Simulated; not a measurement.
System: Cu, space group Fm-3m (No. 225).

Starting cell:
```cif
data_structure
_symmetry_space_group_name_H-M 'P 1'
_symmetry_Int_Tables_number 1
_cell_length_a 2.5562
_cell_length_b 2.5562
_cell_length_c 2.5562
_cell_angle_alpha 60.000
_cell_angle_beta 60.000
_cell_angle_gamma 60.000
_cell_volume 11.81
loop_
_atom_site_label
_atom_site_type_symbol
_atom_site_fract_x
_atom_site_fract_y
_atom_site_fract_z
_atom_site_occupancy
Cu1 Cu 0.00000 0.00000 0.00000 1
```

Method: periodic Kohn-Sham DFT of a crystal at fixed atoms, scaled to the stated factor times the given cell; pressure positive in compression, energy less spherical unpolarised free atoms. Level: PBEsol.

method all-electron LAPW; relativity scalar; k mesh 19×19×19; occupations Fermi–Dirac; smearing width 0.08 eV; basis error target 0.25 (meV/atom); nucleus Gaussian.

V(given) is 11.81 Å³/atom.

Predict the energy less free atoms and pressure against V/V(given). The V/V(given) takes the values 0.9400, 0.9405, 0.9600, 0.9700, 0.9800, 0.9900, 1.0000, 1.0100, 1.0200, 1.0300, 1.0400, 1.0600.

A third-order Birch–Murnaghan fit gives V0 = 11.31 Å³/atom, B0 = 168 GPa and B′ = 5.0. The energy less free atoms is −4.3391 eV/atom at V/V(given) 0.9400 and −4.2858 eV/atom at 1.0600; the lowest computed point is at V/V(given) 0.9600 (−4.3411 eV/atom). The pressure falls from 3.3 GPa at V/V(given) 0.9400 to −13.2 GPa at 1.0600, and changes sign near 0.958.

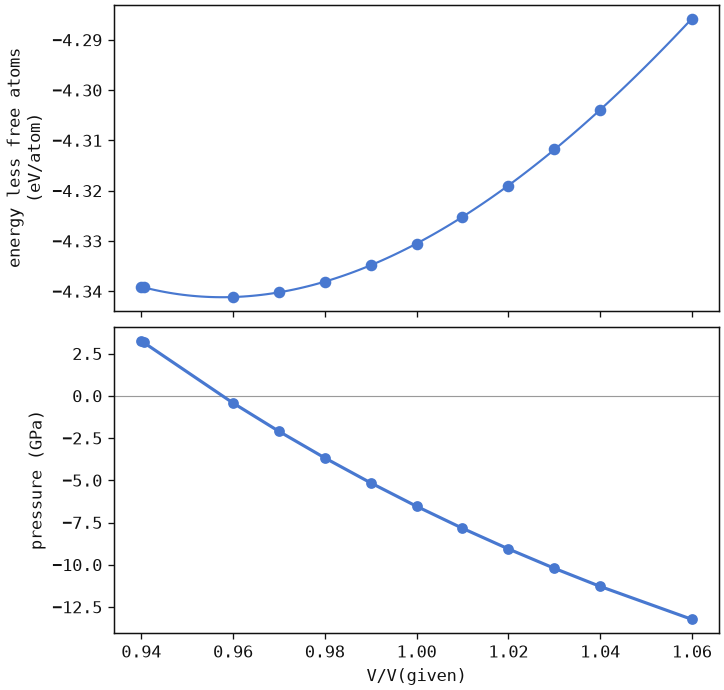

Timing: 12 timed runs behind this took 21 to 24 s of wall time each (median 22 s), on one thread of Arm Neoverse V1. Launch command: `dft run input.yaml --threads 1 --pin off --max-ram 3072MiB --backend cpu --events-out ev --progress --plain --runs-dir out`. The hosts were shared with other jobs. The program was a development build.
